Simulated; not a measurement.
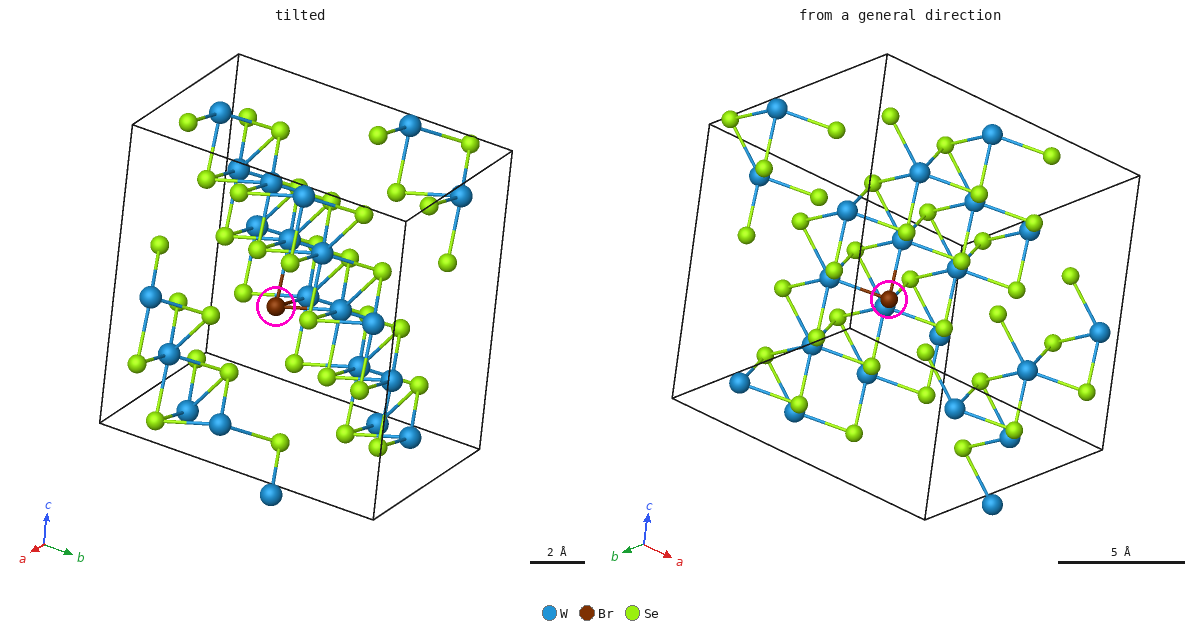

The structure above is drawn in ball-and-stick style and viewed slightly off an axis and from a general direction. Atoms at the boundary of the supercell (the box) are drawn once for each face, edge or corner they touch. The host is WSe2, in a cell of 48 sites, and the cell is neutral. A ring marks the defect's site.

What imperfection does the supercell contain?

Answer. Bromine on a selenium site (a substitutional impurity). It is bonded to three W in a trigonal pyramidal arrangement at about 2.5 Å. Some metal-metal contacts may not be counted.

The model was built from a structure listed in the Materials Project, repeated into a supercell with a point defect put in. Earlier steps of the study may have refined or changed the cell and positions. It was set up as input for a calculation with the program.

The PBE+D3(BJ) relaxation behind this (48 atoms in its input) was stopped at its time limit after 17 min of wall time on 4 threads of Arm Neoverse V2, with a peak memory of 5.8 GiB. The machine was shared, so the time is rough. The program was a development build.
